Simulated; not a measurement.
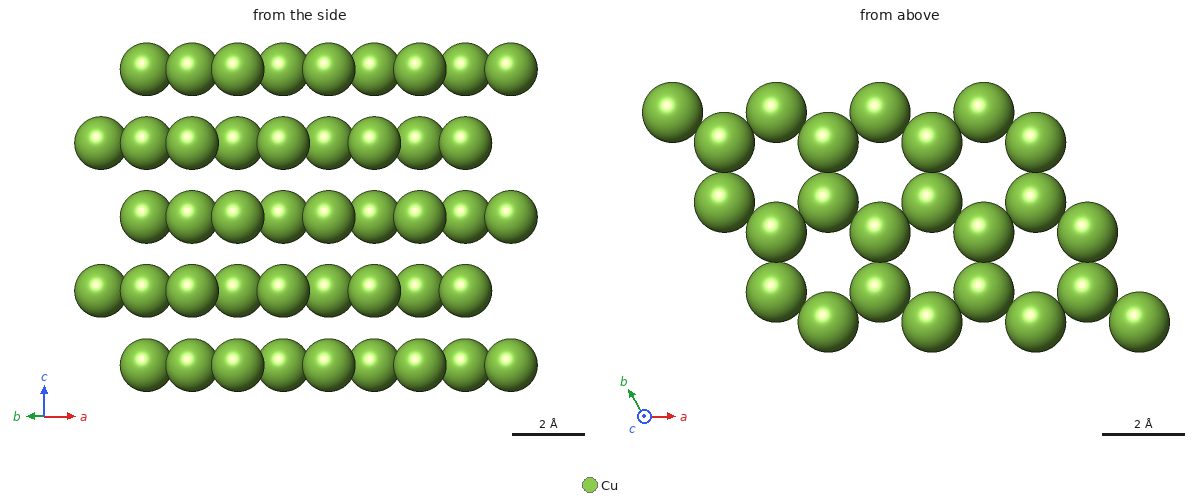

A spheres-only picture of a periodic slab, seen from the side and from above. The surface normal points up in side views; the vacuum is left out. 4×3 cells are drawn in the plane, with atoms at the edges repeated.

The cell holds 5 Cu. The slab was cut from bulk Cu (P6_3/mmc).

Question: What is the slab's thickness, atom centre to atom centre?

Answer: About 8 Å from the lowest to the highest atom.

Question: How are the atomic planes stacked?

Answer: Five planes: Cu / Cu / Cu / Cu / Cu.

Question: What is the orientation of the surface?

Answer: (0 0 1).

Calculation details: DFT r2SCAN, scalar-relativistic, plane waves, PAW; a 500 eV plane-wave basis, Brillouin-zone sampling on a 12×12×1 mesh, Gaussian smearing of 0.1 eV, no spin polarisation.

Question: Estimate the work function for the two faces.

Answer: 4.77 eV on both faces.

The model was built from a structure based on an entry of the Materials Project, from which, or from its relaxed cell, a slab was cut. The atoms were relaxed in a fixed cell with the program, DFT r2SCAN, scalar-relativistic, plane waves, PAW, but for two held in place.

A run of the r2SCAN relaxation behind this (5 atoms in its input) took 20 s of wall time on 2 threads of AMD EPYC 9R45 (Zen 5), with a peak memory of 0.81 GiB. Launch command: `dft run input.yaml --threads 2 --pin off --max-ram 5120MiB --backend cpu --events-out ev --progress --plain --runs-dir out`. The host was shared with other jobs. The program was a development build.
